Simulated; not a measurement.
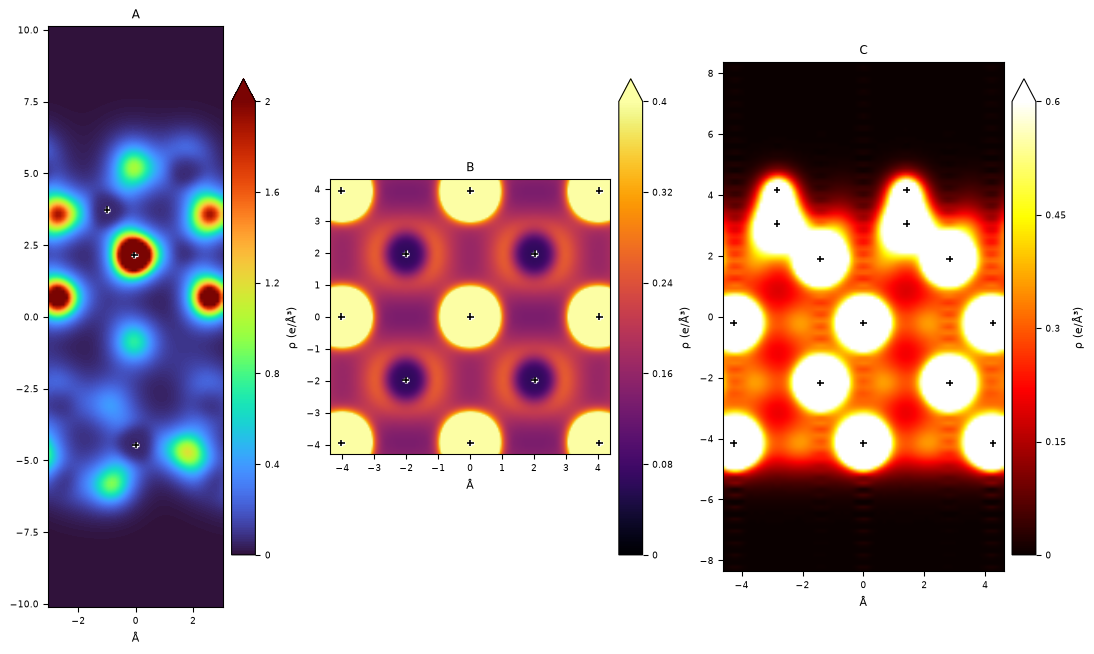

The valence pseudo-density of 3 systems, each on a plane through atoms (crosses mark nuclei in the plane).

These are results of DFT PBEsol, scalar-relativistic, plane waves, PAW, not measurements.

System 1: Co4HC (slab), the (110) plane of the calculation cell, a cut from vacuum to vacuum. Spin-polarised.

```yaml
crystal:
  lattice:
    - [2.45642, 0.00000, 0.00000]
    - [-1.22821, 2.12732, 0.00000]
    - [0.00000, 0.00000, 26.05412]
  atoms:
    - { symbol: Co, position: [0.66667, 0.33333, 0.32624] }
    - { symbol: Co, position: [0.33333, 0.66667, 0.40242] }
    - { symbol: Co, position: [0.66667, 0.33333, 0.47814] }
    - { symbol: Co, position: [0.33333, 0.66667, 0.55877] }
    - { symbol: C, position: [0.00000, 0.00000, 0.60332] }
    - { symbol: H, position: [0.00000, 0.00000, 0.64566] }
```

System 2: TiAl, the (11̄0) plane of the conventional cell. Space group P4/mmm; computed without spin polarisation.

```
CELL_PARAMETERS angstrom
2.79516 0.00000 0.00000
0.00000 2.79516 0.00000
0.00000 0.00000 4.03874
ATOMIC_POSITIONS crystal
Ti 0.00000 0.00000 0.00000
Al 0.50000 0.50000 0.50000
```

System 3: AlN (slab), the (010) plane of the calculation cell, a cut from vacuum to vacuum. 

```xyz
34
Lattice="5.3931 0.0000 0.0000 -2.6965 5.2209 0.0000 0.0000 0.0000 27.0635" Properties=species:S:1:pos:R:3 pbc="T T T"
N     3.6796    2.6429    7.5948
Al    1.9001    2.5308    7.8427
N     1.6825    4.2808    8.2942
Al   -1.8631    4.4645    8.4260
N     0.9720    1.2242    8.8195
Al   -0.8380    1.9140    9.0427
N    -0.8402    3.7284    9.8492
Al    0.8908    4.3529    9.9207
N     3.6345    0.9463   10.4619
Al    1.8140    1.4242   10.5721
N     1.7964    3.2463   11.2219
Al   -1.8041    3.8125   11.3994
N     0.9012    0.4370   11.9545
Al    4.5023    1.0098   12.1096
N    -0.8963    2.8093   12.7369
Al    0.8955    3.3660   12.8487
N     0.9011    5.1900   13.4581
Al    1.7956    0.5284   13.5991
N     1.7924    2.3519   14.2092
Al    3.5859    2.9101   14.3366
N    -1.8037    4.7160   14.9488
Al    4.4923    0.0574   15.1033
N    -0.8893    1.8995   15.6654
Al    0.8960    2.4804   15.8332
N     0.9075    4.2906   16.5050
Al   -0.9195    4.7642   16.5932
N     1.8035    1.3621   17.1125
Al    3.5510    1.9449   17.2370
N    -1.8891    3.7929   17.9607
Al    1.7178    4.4489   18.2663
N     4.4996    1.1536   18.7063
Al    0.9268    1.5878   18.6752
N     0.8785    3.2513   19.4284
Al   -0.9221    3.0427   19.3469
```

Question: Match each panel to its system.

Answer: Panel A is system 3, AlN: the plane holds Al and N. Al–N (1.84 Å): the density is about 0.75 e/Å³ at the midpoint. Panel B is system 2, TiAl: the plane holds Ti and Al. Ti–Al (2.83 Å): the density is about 0.21 e/Å³ at the midpoint. Panel C is system 1, Co4HC: the plane holds Co, C and H. C–H (1.10 Å): ρ at the midpoint is about 1.9 e/Å³.

Wall times: PBEsol cell relaxation (2 atoms), 13 s on one thread of Intel Xeon 6975P-C (Granite Rapids); PBEsol relaxation (2 runs, 6 to 34 atoms), 2.3 to 9.7 min each on 2 to 4 threads of Intel Xeon Platinum 8259CL (Skylake/Cascade Lake). Launch command of the longest: `dft run input.yaml --threads 4 --pin off --max-ram 10240MiB --backend cpu --events-out ev --progress --plain --runs-dir out`. Each time covers all that its run computed. The hosts were shared, so the times are rough. The program was a development build.
